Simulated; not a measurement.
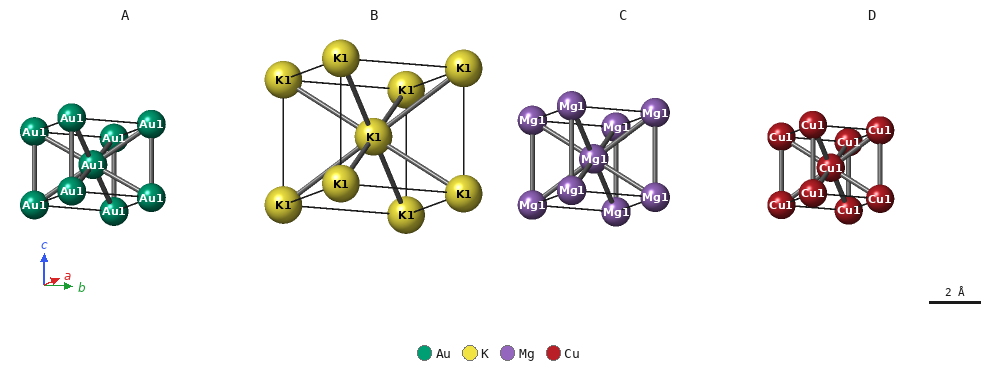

One structure type (space group I4/mmm for the parent) with different elements on its sites, each relaxed in cell and atoms to zero pressure (within 0.1 GPa). Style: ball-and-stick. Shown: the conventional cell (2 times the calculation's cell), from a free direction. Lengths and directions refer to the drawn axes.

The calculation used an electronic-structure code, DFT PBE, scalar-relativistic, plane waves, PAW. (plane-wave cutoff 420 eV; occupations gaussian; smearing width 0.1 eV; no spin polarisation) The k-mesh is chosen for each cell (18×18×18, 12×12×12, 16×16×16, 20×20×20).

**Give the formulas, and rank the crystals by volume per atom, smallest first.**

D = Cu (12.0 Å³), A = Au (18.1 Å³), C = Mg (23.0 Å³), B = K (73.3 Å³).

**Which have a band gap?**

Au: metallic; K: metallic; Mg: metallic; Cu: metallic.

Cost: 4 of the runs behind this (PBE cell relaxation) took 23 to 70 s of wall time each, on one thread of Arm Neoverse V2 (where recorded). Some hosts were shared, and the program was a development build.
